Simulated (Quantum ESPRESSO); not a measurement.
# Zn: 7 runs along one coordinate

System: Zn (2 atoms in the cell).
Method: Kohn-Sham DFT of a periodic cell, PBEsol, GBRV 1.5 PBEsol, no spin polarisation (Quantum ESPRESSO 7.5).

The 7 runs differ only in the geometry, by an even scaling of the cell at fixed fractional positions. The structure derives from an entry of the Crystallography Open Database.

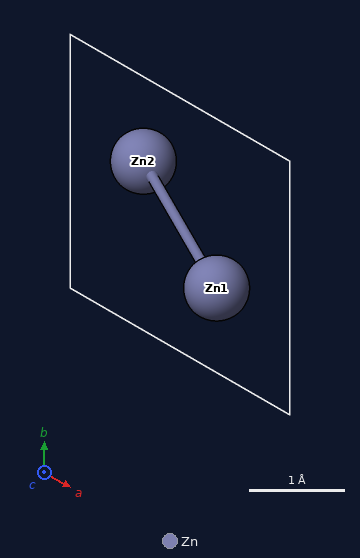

Figure 1. The structure of run 4 (ball-and-stick view of the cell of the calculation, along the c axis; atoms are numbered from 1 in the order of the input). An atom can appear more than once, as a periodic image.

**Input of run 4**
```
&CONTROL
  calculation = 'scf'
  prefix = 'pwscf'
  outdir = './tmp'
  pseudo_dir = './pseudo'
  tstress = .true.
  disk_io = 'nowf'
/
&SYSTEM
  ibrav = 0
  nat = 2
  ntyp = 1
  ecutwfc = 56
  ecutrho = 448
  nbnd = 28
  occupations = 'smearing'
  smearing = 'fd'
  degauss = 0.00367493
/
&ELECTRONS
  conv_thr = 4d-10
  electron_maxstep = 120
  mixing_beta = 0.5
/
ATOMIC_SPECIES
Zn    65.3800 zn_pbesol_v1.uspp.F.UPF
CELL_PARAMETERS angstrom
   2.6700000000    0.0000000000    0.0000000000
  -1.3350000000    2.3122878281    0.0000000000
   0.0000000000    0.0000000000    4.9660000000
ATOMIC_POSITIONS crystal
Zn     0.6666666667    0.3333333333    0.7500000000
Zn     0.3333333333    0.6666666667    0.2500000000
K_POINTS automatic
11 11 6 0 0 0
```

Command:
```bash
OMP_NUM_THREADS=1 mpirun -n 2 pw.x -nk 2 -in pw.in > pw.out
```

Run 6 differs from it as follows:
```diff
-   2.6700000000    0.0000000000    0.0000000000
-  -1.3350000000    2.3122878281    0.0000000000
-   0.0000000000    0.0000000000    4.9660000000
+   2.7051356082    0.0000000000    0.0000000000
+  -1.3525678041    2.3427161574    0.0000000000
+   0.0000000000    0.0000000000    5.0313495994
```

**Results, with one run withheld**

| run | volume per atom (Å³) | free energy per atom, from the lowest run given (meV) | pressure (GPa) |
| --- | --- | --- | --- |
| 1 | 14.410 | 0.00 | −1.04 |
| 2 | 14.716 | 3.44 | −2.78 |
| 3 | 15.023 | 9.98 | −4.30 |
| 4 | 15.330 | 19.25 | −5.63 |
| 5 | 15.636 | 30.89 | −6.79 |
| 6 | 15.943 | ? | ? |
| 7 | 16.249 | 60.13 | −8.72 |

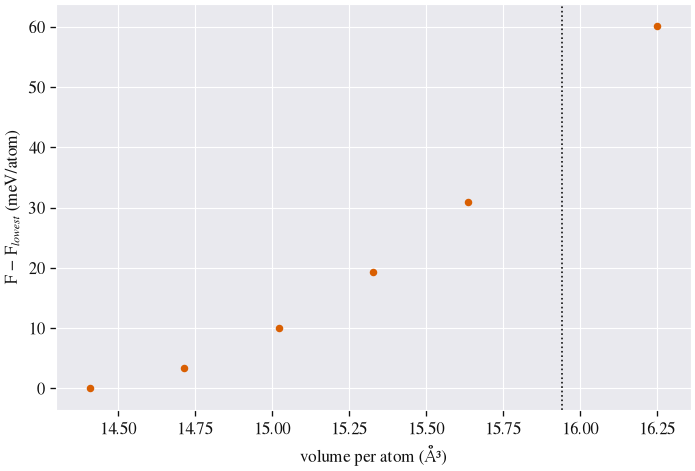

Figure 2. Free energy per atom of the runs given; the dotted line marks run 6.

Fit the runs given and predict run 6.

A cubic polynomial in V^(−2/3) (the Birch–Murnaghan form), fitted to the 6 runs given, misses them by at most 0.01 meV per atom. With x = V^(−2/3) − 0.16291 Å⁻², it reads F = 15.276 − 4357.3 x + 2.948e+05 x² + 1.0671e+06 x³ (meV per atom). At run 6 it gives 44.62 meV per atom, and the run itself gives 44.61. The slope of the fit gives a pressure −dF/dV of −7.67 GPa there, and the run prints −7.83 GPa. The two needn't agree exactly: the fit is approximate, and the printed stress is taken on a finite basis. The fit has no minimum inside this range.

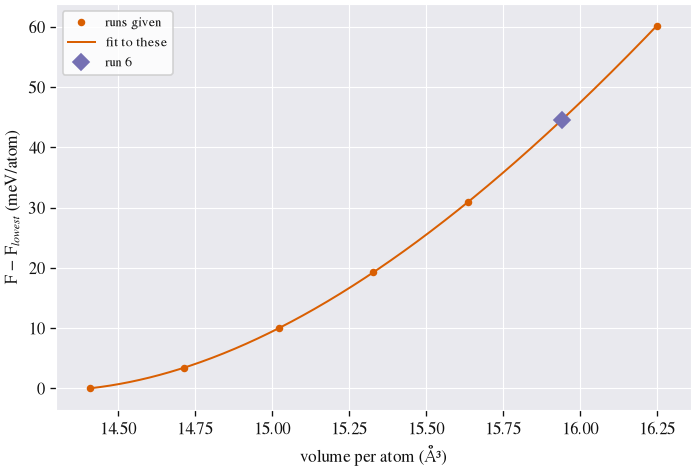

Figure 3. The fit and the withheld run.

**Some lines of the output (run 6)**
```
[...]
     unit-cell volume          =     215.1740 (a.u.)^3
     number of k points=    64  Fermi-Dirac smearing, width (Ry)=  0.0037
     total energy              =    -922.45460295 Ry
     total energy              =    -922.47246342 Ry
     total energy              =    -922.47792709 Ry
     total energy              =    -922.47795328 Ry
     total energy              =    -922.47797496 Ry
     total energy              =    -922.47797935 Ry
     total energy              =    -922.47797934 Ry
     the Fermi energy is    12.4236 ev
!    total energy              =    -922.47797934 Ry
     The total energy is F=E-TS. E is the sum of the following terms:
     Computing stress (Cartesian axis) and pressure
          total   stress  (Ry/bohr**3)                   (kbar)     P=      -78.27
```

Timing: 7 timed runs behind this (PBEsol single point; inputs of 2 atoms) needed 12 to 14 s of wall time each (median 13 s), on 2 MPI ranks of Intel Xeon 6975P-C (Granite Rapids). The hosts were shared, so the times are rough.
